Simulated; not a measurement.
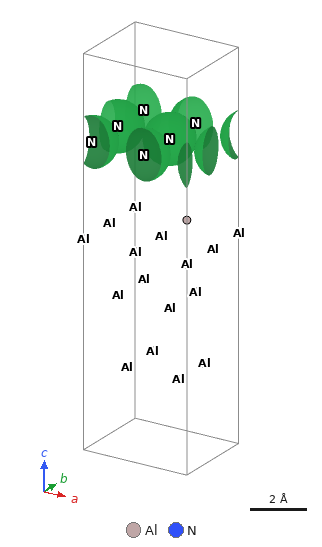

Figure. Al$_{3}$N (slab). Isosurfaces of the magnetisation density (up minus down) at +0.15 (green) and −0.15 e/Å³ (red), seen slightly off an axis.

A point of a scan over the structure, not its minimum; not relaxed (largest force 0.3 eV/Å); PAW files of the earlier set (soft_1); spin-polarised.

Level of theory: DFT PBE, scalar-relativistic, plane waves, PAW.

The density is the valence pseudo-density of a PAW calculation; it isn't the true density close to the nuclei.

Where is the spin, and how is it ordered?

Answer. The largest spin moments sit on N: +2.7 μB in one cell of 4 atoms: a single local moment. The cell of the calculation (4 atoms) carries 2.8 μB of net spin moment. Only one sign reaches the isovalue.

Time and hardware: the PBE single point behind this (4 atoms in its input) took 27 s on one thread of Intel Xeon Platinum 8259CL (Skylake/Cascade Lake), with a peak memory of 0.48 GiB. The host was shared with other jobs. The program was a development build.
